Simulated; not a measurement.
```yaml
crystal:
  lattice:
    - [3.69138, 0.00000, 0.00000]
    - [-1.84569, 3.19683, 0.00000]
    - [0.00000, 0.00000, 6.04108]
  atoms:
    - { symbol: Zr, position: [0.00000, 0.00000, 0.00000] }
    - { symbol: S, position: [0.33333, 0.66667, 0.23791] }
    - { symbol: S, position: [0.66667, 0.33333, 0.76209] }
```

Space group P-3m1; a cell that goes back to a database of computed crystals (as listed there, or changed since), not necessarily the ambient phase; computed pressure about −3 GPa in this cell.

All numbers below come from an electronic-structure code, Kohn-Sham DFT of a periodic cell, PBEsol, built-in PAW.

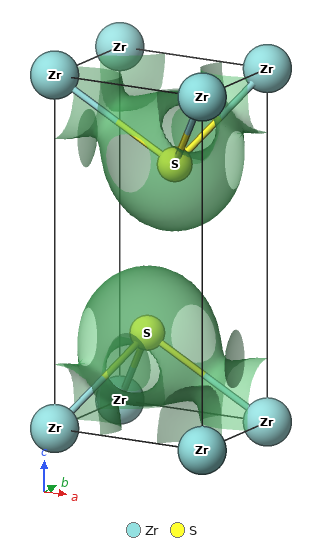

ZrS2. Isosurface of the valence charge density (pseudo) at 0.3 e/Å³ (green), seen slightly off an axis. Sticks mark near contacts.

Q: What does this surface tell about the bonding?

A: At this value the density is joined into sheets; it holds about 80 % of the electrons treated as valence (semicore included). It bridges the shortest Zr–S (2.57 Å) contacts, where the density stays above the isovalue. On the grid the lowest density along these lines, outside the cores, is 0.43 e/Å³ (Zr–S, 2.57 Å).

Cost: the PBEsol band structure behind this (3 atoms in its input) took 2.8 s of wall time on 2 threads of Arm Neoverse V2, with a peak memory of 0.37 GiB. Command: `dft run input.yaml --threads 2 --pin off --max-ram 5120MiB --backend cpu --events-out ev --progress --plain --runs-dir out`. The host was shared, and the program was a development build.
